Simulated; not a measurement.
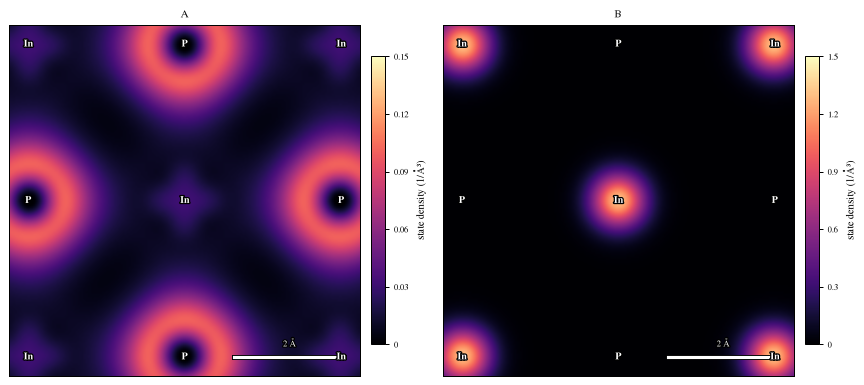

InP: densities of the states in two energy windows, on the (010) plane of the conventional cell.

Space group Fm-3m; the calculation finds a residual pressure of about −5 GPa at this fixed cell. This isn't the usual form at ambient conditions.

Computed with an electronic-structure code, DFT PBE, scalar-relativistic, plane waves, PAW.

The plotted fields are those of the smooth pseudo-waves, so they aren't physical inside the PAW spheres.

```
In P
1.0
     5.71000    0.00000    0.00000
     0.00000    5.71000    0.00000
     0.00000    0.00000    5.71000
In P
4 4
Direct
  0.00000 0.00000 0.00000
  0.50000 0.50000 0.00000
  0.50000 0.00000 0.50000
  0.00000 0.50000 0.50000
  0.50000 0.00000 0.00000
  0.00000 0.50000 0.00000
  0.00000 0.00000 0.50000
  0.50000 0.50000 0.50000
```

> Match the panels to the energy ranges (zero at the Fermi level): −14.30 to −13.92 eV and −0.25 to +0.25 eV.

Panel A: −0.25 to +0.25 eV, the states at the Fermi level, mainly P 3p (80 %) and In 5p (10 %).
Panel B: −14.30 to −13.92 eV, a separate group of bands (semicore or deep states), mainly In 4d (over 95 %).
The characters are Löwdin shares on a minimal set of atomic orbitals.

Timing: of two timed runs behind this (inputs of 2 atoms), the shorter took 1.7 s of wall time and the longer 6 s, on 2 threads of Arm Neoverse V1. Launch command: `dft run input.yaml --threads 2 --pin off --max-ram 4096MiB --backend cpu --events-out ev --progress --plain --runs-dir out`. The hosts were shared with other jobs. The program was a development build.
